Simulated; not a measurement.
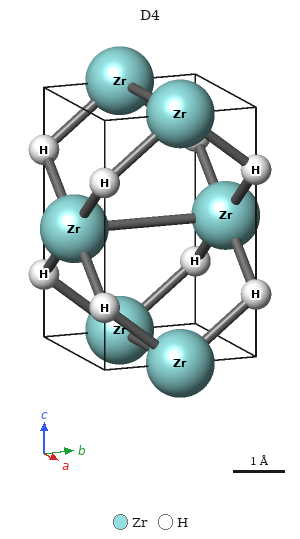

A crystal of ZrH (set up in P4_2/mmc), relaxed (cell and atoms) with several dispersion corrections. The picture shows the result with D4. The picture is a ball-and-stick view of the cell of the calculation, seen slightly off an axis.

Computed with an electronic-structure code: PBE, built-in PAW. (plane-wave cutoff 420 eV; k-point mesh 8 × 8 × 6; occupations fermi-dirac; smearing width 0.05 eV; no spin polarisation; cell and atoms relaxed; force threshold 0.01 eV/Å)

| dispersion correction | volume (Å³/atom) | a (Å) | c (Å) |
| --- | --- | --- | --- |
| D3(BJ) | ? | ? | ? |
| D4 | 12.868 | 3.202 | 5.019 |
| D3(BJ)-ATM | 12.722 | 3.190 | 5.000 |
| none | 13.093 | 3.225 | 5.035 |

One row is withheld. What does the calculation give there?

Answer. With D3(BJ) the volume is the smallest of the series, below D3(BJ)-ATM (12.722). The calculation gives 12.648 Å³/atom (a = 3.183 Å, c = 4.993 Å). In order of volume: D3(BJ) < D3(BJ)-ATM < D4 < none; the spread is 3.5 %.

Whether another phase lies lower wasn't checked.

Cost: 4 timed runs behind this (inputs of 4 atoms) needed 8.2 to 9.6 s of wall time each, on 2 threads of Arm Neoverse V1. For example: PBE cell relaxation, 8.2 s; PBE+D3(BJ) cell relaxation, 8.8 s; PBE+D4 cell relaxation, 9.6 s. The times give a sense of scale, and aren't a controlled comparison. The hosts were shared, and the program was a development build.
